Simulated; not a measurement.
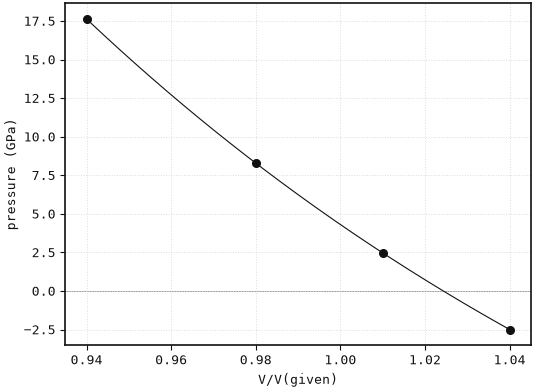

The figure shows the pressure against V/V(given).

Computed with an electronic-structure code: periodic Kohn-Sham DFT of a crystal at fixed atoms, scaled to the stated factor times the given cell; pressure positive in compression. Level: PBE.

For which of these solids was it computed?
A. SrTiO₃, Pm-3m (No. 221), 11.9 Å³/atom
B. MgS, Fm-3m (No. 225), 17.6 Å³/atom
C. Be, P4_2/mnm (No. 136), 8.0 Å³/atom

A, SrTiO₃: pressure from −2.5 GPa to 17.6 GPa. The others give: MgS, pressure from −1.689 GPa to 6.675 GPa; Be, pressure from −6.3 GPa to 5.2 GPa.

For Be, limits of the calculation: no gap: field gradients move with the k mesh; the atomic fractions, and in a volume scan the shape, are frozen while scaling, which makes layered, chain and framework solids too stiff.

Time and hardware: 14 timed runs behind this (inputs of 2 to 5 atoms) took 1.5 to 17 s of wall time each (median 2.4 s), on 1 to 2 threads of various Arm Neoverse and Intel Xeon processors. The hosts were shared with other jobs. The program was a development build.
